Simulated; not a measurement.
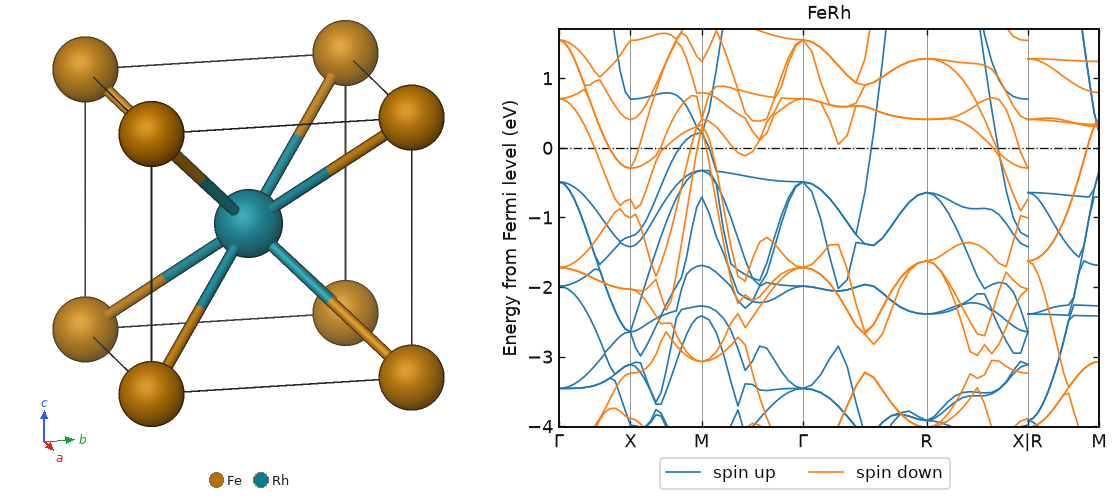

What does this figure show?

Band structure of FeRh, space group Pm-3m, 2 atoms in the cell, beside the structure. Method: DFT PBE, scalar-relativistic, plane waves, PAW, spin-polarised, 14×14×14 k mesh, 420 eV cutoff. Energies are counted from the Fermi level.

A metal: 1 spin-up and 5 spin-down bands cross the Fermi level along this path. Bands cross the Fermi level on every line of the path. At M the nearest levels lie 0.33 eV below and 0.21 eV above the Fermi level.

Cost: the run behind this (2 atoms in its input, 2 SCF iterations) needed 34 s of wall time on one thread of Arm Neoverse V1, with a peak memory of 0.41 GiB. The host was shared, and the program was a development build.
